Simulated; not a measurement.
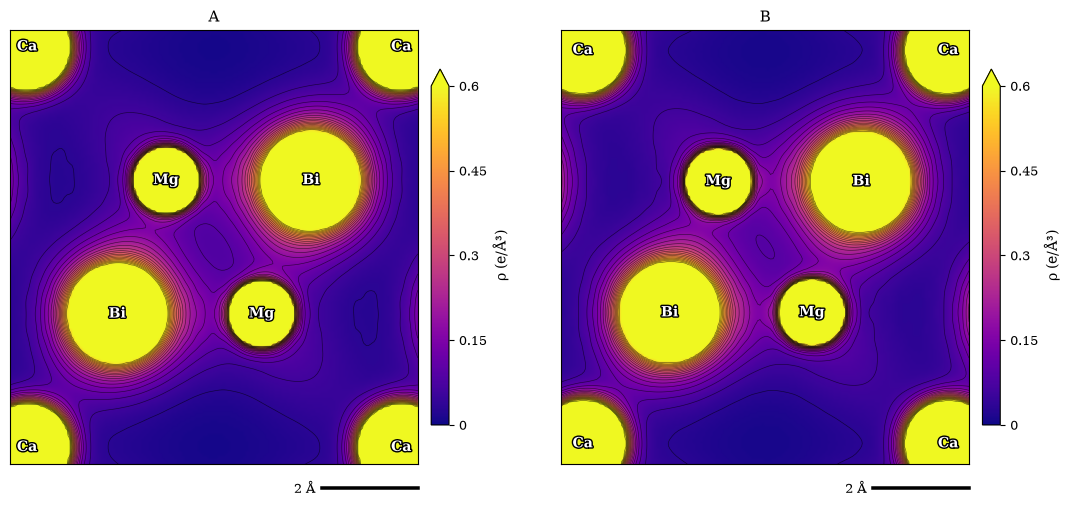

CaMg$_{2}$Bi$_{2}$. The valence charge density (pseudo) of two cells that differ in size, on the (110) plane of each (indices in the axes of the calculation cell), at one length scale and on one colour scale; one has 29.8 and the other 31.6 Å³ an atom.

All numbers below come from DFT PBE, scalar-relativistic, plane waves, PAW.

The density is the valence pseudo-density of a PAW calculation; it isn't the true density close to the nuclei.

**Which is the denser cell? Describe the effect of the change.**

Panel B is the smaller cell, by 6 % in volume. From the larger cell to the smaller, Mg–Bi goes from 2.97 to 2.93 Å, and the density at its midpoint from 0.23 to 0.25 e/Å³; Ca–Bi goes from 3.37 to 3.29 Å, and the density at its midpoint from 0.13 to 0.15 e/Å³; the pressure goes from −1.0 to 1.1 GPa; the Kohn–Sham gap goes from 0.34 eV to 0.55 eV.

Run times: of two timed runs behind this (PBE fixed-volume relaxation; inputs of 5 atoms), the shorter needed 74 s of wall time and the longer 80 s, on one thread of Arm Neoverse V2. The hosts were shared, so the times are rough. The program was a development build.
